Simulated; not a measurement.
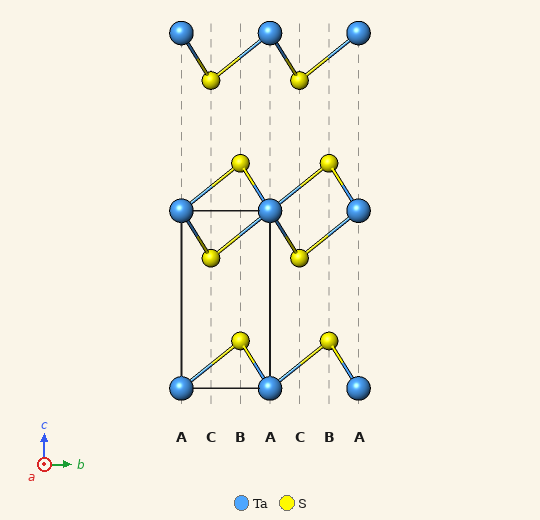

Projection along an edge of the hexagonal mesh, stacking direction c upwards. The dashed lines mark the three columns A (0, 0), B (1/3, 2/3) and C (2/3, 1/3). The sequence starts with the first layer at or above the cell's origin.

The compound is TaS2 (space group P-3m1, No. 164), taken as the geometry relaxed with DFT PBE+D3(BJ), scalar-relativistic, plane waves, PAW.

**Give the sequence of layers in one repeat, with element and column.**

Ta(A) – S(B) – S(C) (three layers in 5.78 Å).

**How are the S layers alone stacked?**

S layers alone: BC, the hexagonal close-packed type.

**Which positions between or in the S layers do the other atoms fill?**

Ta: one octahedral site (per hexagonal cell). One of the two gaps between S layers is empty, 2.69 Å wide.

**What short polytype symbol fits?**

Polytype symbol 1T, the symbol of a layered MX2 polytype (number of slabs in the repeat and lattice).

A run of the PBE+D3(BJ) cell relaxation behind this (3 atoms in its input) took 29 s of wall time on one thread of Arm Neoverse V2, with a peak memory of 0.4 GiB. The host was shared, so the time is rough. The program was a development build.
